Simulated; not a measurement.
**A series of single points on SnSe**

System: SnSe (Pnma, 8 atoms in the cell).
Method: Kohn-Sham DFT of a periodic cell, RPBE with D3(BJ), built-in PAW, no spin polarisation.

The 6 runs differ only in the geometry, by an even scaling of the cell at fixed fractional positions. The structure derives from an entry of the Crystallography Open Database.

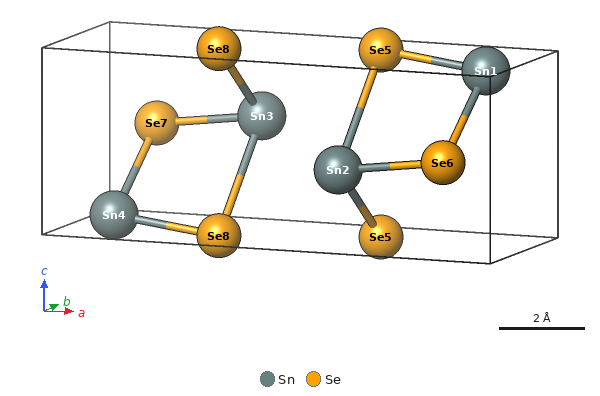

Figure 1. The structure of run 4 (ball-and-stick view of the cell of the calculation, seen slightly off an axis; atoms are numbered from 1 in the order of the input).

## Input of run 4
```yaml
crystal:
  lattice:
    - [11.4956313432, 0.0, 0.0]
    - [0.0, 4.2177491531, 0.0]
    - [0.0, 0.0, 4.4895372846]
  atoms:
    - { symbol: Sn, position: [0.877, 0.75, 0.909] }
    - { symbol: Sn, position: [0.623, 0.25, 0.409] }
    - { symbol: Sn, position: [0.377, 0.75, 0.591] }
    - { symbol: Sn, position: [0.123, 0.25, 0.091] }
    - { symbol: Se, position: [0.643, 0.75, 0.984] }
    - { symbol: Se, position: [0.857, 0.25, 0.484] }
    - { symbol: Se, position: [0.143, 0.75, 0.516] }
    - { symbol: Se, position: [0.357, 0.25, 0.016] }
hamiltonian:
  xc: rpbe
  pseudopotentials: { kind: paw }
  dispersion: d3bj
kpoints:
  mp_grid: { grid: [3, 6, 6] }
scf:
  occupations: { method: fermi_dirac, width: 0.05 }
output:
  forces: true
  stress: true
  eigenvalues: true
```

Command:
```bash
dft run input.yaml --threads 2 --pin off --max-ram 5120MiB --backend cpu --events-out ev --progress --plain --runs-dir out
```

Run 5 differs from it as follows:
```diff
-    - [11.4956313432, 0.0, 0.0]
-    - [0.0, 4.2177491531, 0.0]
-    - [0.0, 0.0, 4.4895372846]
+    - [11.5702803916, 0.0, 0.0]
+    - [0.0, 4.245137902, 0.0]
+    - [0.0, 0.0, 4.518690941]
```

## Results, with one run withheld

```tsv
run	volume per atom (Å³)	free energy per atom, from the lowest run given (meV)	pressure (GPa)	gap on the mesh (eV)
1	25.076	0.00	−7.31	0.57
2	25.609	25.84	−8.19	0.57
3	26.143	54.44	−8.96	0.58
4	27.210	118.03	−10.01	0.60
5	27.743	?	?	?
6	28.277	184.19	−9.33	0.63
```

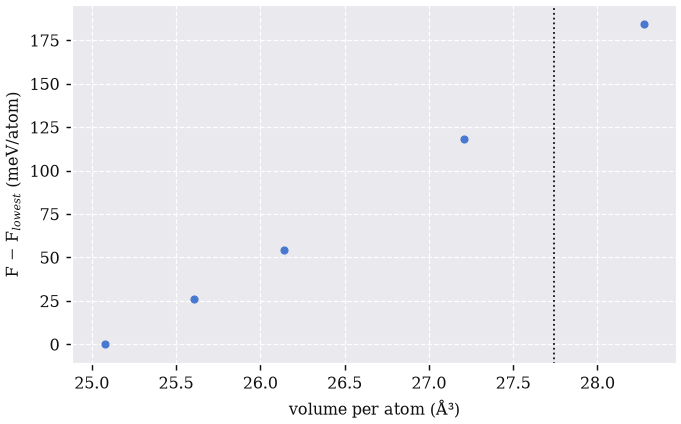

Figure 2. Free energy per atom of the runs given; the dotted line marks run 5.

Fit the runs given and predict run 5.

A cubic polynomial in V^(−2/3) (the Birch–Murnaghan form), fitted to the 5 runs given, misses them by at most 0.14 meV per atom. With x = V^(−2/3) − 0.11273 Å⁻², it reads F = 70.493 − 20488 x + 6.0118e+05 x² + 2.8118e+07 x³ (meV per atom). At run 5 it gives 151.01 meV per atom, and the run itself gives 151.60. The slope of the fit gives a pressure −dF/dV of −9.97 GPa there, and the run prints −10.06 GPa. The two needn't agree exactly: the fit is approximate, and the printed stress carries an error of its own. The fit has no minimum inside this range. The gap on the mesh lies between 0.57 eV (run 2) and 0.63 eV (run 6); run 5 has 0.62 eV. These are gaps of this functional on this mesh, which can miss the band edges; they aren't the measured gap.

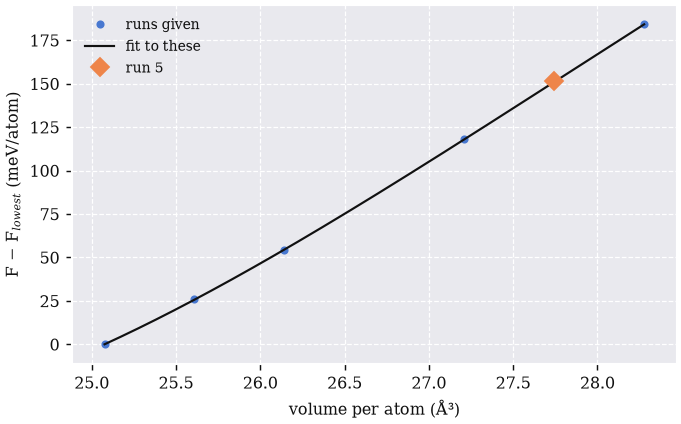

Figure 3. The fit and the withheld run.

## Output, shortened to warnings, some set-up lines, iterations and results (run 5)
```
WARN: dispersion: an atom stands within reach of a switch of its C6 between two reference coordination numbers of its element: through that C6 alone, e_disp changes by 0.025 eV or more while the distances to its neighbours run over a stretch of 0.05 Å that contains this geometry (sites counted from 0 in the run's list of atoms or, in a supercell that it derives, in that cell's: here a list of 8) …
Basis set: ecut = 420 eV, 4327 PW (Γ), exchange–correlation on 160×60×64 points (8 copies of the dense FFT grid, shifted against one another)
Symmetry: 8 space group operations
k-points: 32 of 108
Initial density: superposition of atomic densities (neutral atoms: chi_scale 0, normalization atom), corrected by the library's trained network
[...]
SCF iter   1: F=—  HF=-46046.734193 eV  |F-HF|=—  |Δ(HF+E_count)|=         —  Δρ=2.60e-3  dr2=1.02e-2  ethr=1.77e-3  ⟨swp⟩=6.7  Hψ=8727  notcnv=0  defer=7
SCF iter   2: F=—  HF=-46046.730936 eV  |F-HF|=—  |Δ(HF+E_count)|=   3.26e-3  Δρ=1.13e-3  dr2=2.53e-3  ethr=8.53e-6  ⟨swp⟩=2.0  Hψ=4633  notcnv=0  defer=77
SCF iter   3: F=—  HF=-46046.731547 eV  |F-HF|=—  |Δ(HF+E_count)|=   6.11e-4  Δρ=5.26e-4  dr2=6.31e-4  ethr=2.11e-6  ⟨swp⟩=2.0  Hψ=2494  notcnv=0  defer=24
SCF iter   4: F=—  HF=-46046.731770 eV  |F-HF|=—  |Δ(HF+E_count)|=   2.23e-4  Δρ=6.42e-5  dr2=9.57e-6  ethr=5.26e-7  ⟨swp⟩=2.0  Hψ=2800  notcnv=0  defer=24
SCF iter   5: F=—  HF=-46046.731910 eV  |F-HF|=—  |Δ(HF+E_count)|=   1.39e-4  Δρ=3.17e-5  dr2=2.53e-6  ethr=7.97e-9  ⟨swp⟩=2.0  Hψ=4081  notcnv=0  defer=24
SCF iter   6: F=—  HF=-46046.731912 eV  |F-HF|=—  |Δ(HF+E_count)|=   2.52e-6  Δρ=9.32e-6  dr2=2.45e-7  ethr=2.11e-9  ⟨swp⟩=2.0  Hψ=4081  notcnv=0  defer=24
SCF iter   7: F=-46046.731913 eV  HF=-46046.731913 eV  |F-HF|=7.90e-9  |Δ(HF+E_count)|=   4.94e-7  Δρ=2.28e-6  dr2=1.42e-8  ethr=8.33e-11  ⟨swp⟩=8.8  Hψ=10197  notcnv=0
SCF 1 converged in 7 iterations: F = -46046.731913 eV  dr2 = 1.42e-8
SCF converged after 7 iterations
Free energy (F): -46046.731913 eV
Harris-Foulkes:  -46046.731913 eV  (|F-HF|=7.90e-9)
Internal energy: -46046.731852 eV  (E = F + TS)
E sigma→0 (E₀):  -46046.731882 eV
Entropy (-TS):   -0.000061 eV (-0.008 meV/atom)
Fermi energy:    8.859548 eV
--- Per-component energies (eV) ---
  E_band       = -1924.163185
  E_kinetic    = 1211.618429
  E_local      = -13527.298864  (includes V_loc(G=0)·N_el)
  E_nonlocal   = -2523.488542
  E_hartree    = 7104.250985
  E_xc         = -1951.651859
  E_vxc        = -774.050208  (∫ρ·V_xc dr)
  E_paw        = -24233.632737  (= ΣΔE_a)
  E_vpaw       = -519.438762  (= ΣTr[D̂ρ^β])
  E_aug_tail   = -0.002326  (compensation charges beyond the density's cutoff)
  E_ewald      = -12113.751066
  E_disp       = -11.782587  (pairwise vdW)
  E_core_change = -0.993287  (= ΣΔE_core)
  E_smearing   = -0.000061  (= −TS)
  E_closure    = 0.000000  (closes the sum)
  Σ components = -46046.731913   (vs F -46046.731913, Δ=0.00e0)
--- Forces (eV/Å), atoms counted from 1 ---
  atom   1  Sn     0.05429683     0.00000000    -0.09175535
  atom   2  Sn    -0.05429683     0.00000000    -0.09175535
  atom   3  Sn     0.05429683    -0.00000000     0.09175535
  atom   4  Sn    -0.05429683    -0.00000000     0.09175535
  atom   5  Se    -0.05587533    -0.00000000     0.06900246
  atom   6  Se     0.05587533     0.00000000     0.06900246
  atom   7  Se    -0.05587533     0.00000000    -0.06900246
  atom   8  Se     0.05587533     0.00000000    -0.06900246
  max |Σ_I F_I| component: 2.78e-17 eV/Å
--- Stress (GPa, compression-positive) ---
       -8.254181       0.000000      -0.000000
        0.000000     -10.894089      -0.000000
       -0.000000      -0.000000     -11.041467
  P = ⅓ Tr σ = -10.0632 GPa (-100.632 kbar)
```

Notes: Points of doubt noted for this run: forces on files of another functional.

Time and hardware: 6 timed runs behind this (RPBE+D3(BJ) single point; inputs of 8 atoms) needed 7.5 to 8.3 s of wall time each (median 7.8 s), on 2 threads of Intel Xeon 6975P-C (Granite Rapids). The hosts were shared, so the times are rough. The program was a development build.
